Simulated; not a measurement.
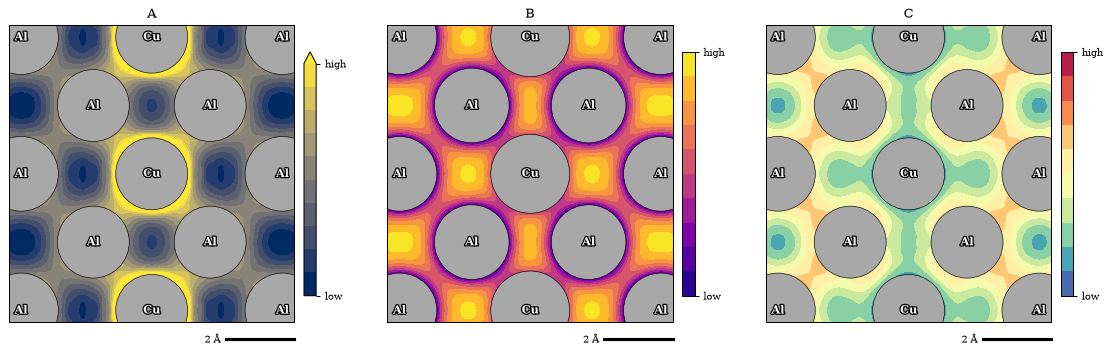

Al3Cu: 3 fields on the (11̄0) plane of the conventional cell, with unlabelled colour scales. Grey discs cover the atomic cores.

Space group P4/mmm; a structure from a database of computed crystals, not necessarily the ambient phase; changed on purpose from its base cell (uniaxial strain along c, a, b and atoms relaxed: -1.0 %); computed without spin polarisation.

These are results of DFT PBE, scalar-relativistic, plane waves, PAW, not measurements.

Q: Match the panels to the quantities (electron localisation function, electrostatic potential energy of an electron and valence pseudo-density).

A: Panel A: valence pseudo-density. Panel B: electrostatic potential energy of an electron (low next to the atoms, rising into the space between them). Panel C: electron localisation function. From the grid: Al–Cu (2.61 Å): ρ at the midpoint is about 0.26 e/Å³; the ELF is about 0.45 at the midpoint. Al–Al (2.89 Å): ρ at the midpoint is about 0.2 e/Å³; the ELF peaks at about 0.65 between the atoms.

Time and hardware: the PBE cell relaxation behind this (4 atoms in its input) took 33 s on one thread of Intel Xeon 6975P-C (Granite Rapids), with a peak memory of 0.58 GiB. The host was shared, so the time is rough. The program was a development build.
